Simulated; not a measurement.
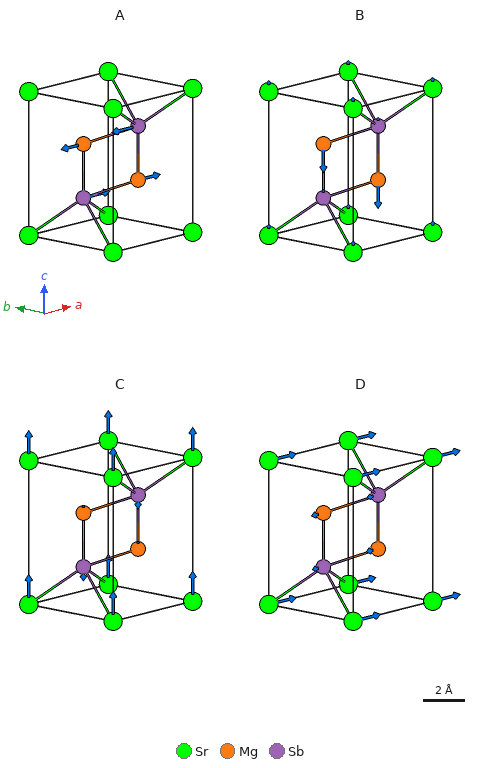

Four optical modes of solid SrMg$_{2}$Sb$_{2}$ at the zone centre, in no order (one member of each degenerate set). The blue arrows give the relative displacements of the atoms. Style: ball-and-stick. Shown: the cell of the calculation, from a free direction.

Level of theory: DFT LDA, scalar-relativistic, plane waves, PAW. Settings: plane-wave cutoff 420 eV; k-point mesh 9 × 9 × 4; occupations fixed; no spin polarisation.

Frequencies are those without the non-analytic (LO–TO) term.

> Order them from the lowest to the highest frequency (imaginary ones first).

A (77 cm⁻¹), D (108 cm⁻¹), C (128 cm⁻¹), B (242 cm⁻¹). A, E_g: The Sr atoms stay at rest; all motion is along a; atoms of one kind move against one another, with no net shift of any sublattice; the kinetic energy is shared as Sb 88 %, Mg 12 %. D, E_u: The Sr sublattice moves against the Mg and Sb sublattices, along a; the kinetic energy is shared as Sr 77 %, Sb 18 %, Mg 5 %. C, A₂u: The Sr and Mg sublattices move against the Sb sublattice, along c; the kinetic energy is shared as Sr 71 %, Sb 29 %. B, A₂u: The Mg sublattice moves against the Sr and Sb sublattices, along c; the kinetic energy is shared as Mg 87 %, Sb 7 %, Sr 6 %.

Cost: the LDA phonon run behind this needed 11 min on 2 threads (processor not recorded). The program was a development build.
